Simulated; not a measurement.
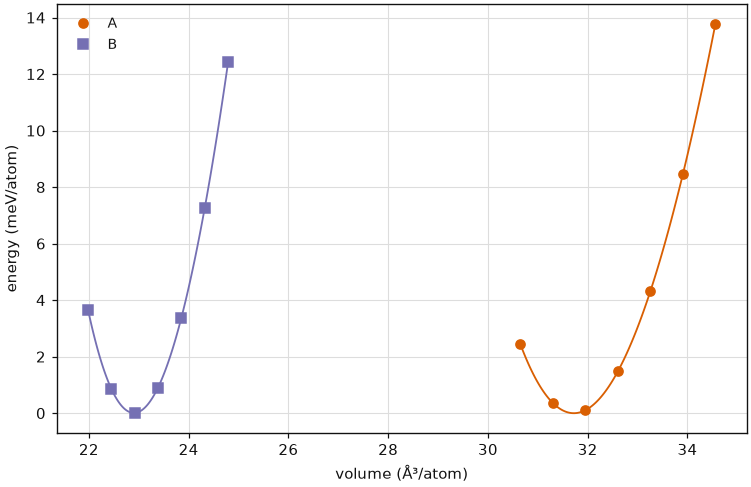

The figure compares two calculations of the energy against volume, each curve from its own zero. The first is for Na₂Te, space group Fm-3m (No. 225).

The cell holds 3 atoms.

Computed with an electronic-structure code: all-electron LAPW DFT, no spin polarisation; energies at scaled volumes of the given cell, shape and fractions fixed, counted from the fit's minimum, third-order Birch-Murnaghan fit. Level: PBEsol.

```
         setting                                   value
          k mesh                                   6×6×6
     occupations                             Fermi–Dirac
  smearing width                                 0.05 eV
      potentials  all electron LAPW, scalar relativistic
program settings               basis error eV/atom 0.002
```

In the second, Te is replaced by S on all its sites, which gives Na₂S in the same structure.

Question: Which of A and B is the second calculation, and what did the change do?

Answer: B. The equilibrium volume falls from 31.72 to 22.90 Å³/atom (−28 %) and the bulk modulus rises from 20.3 to 29.4 GPa (+45 %).

V0 and the bulk modulus come from third-order Birch–Murnaghan fits.

Time and hardware: of two timed runs behind this (PBEsol equation of state; inputs of 3 atoms), the shorter took 13 s of wall time and the longer 16 s, on 2 threads of Arm Neoverse V1. The hosts were shared, and the program was a development build.
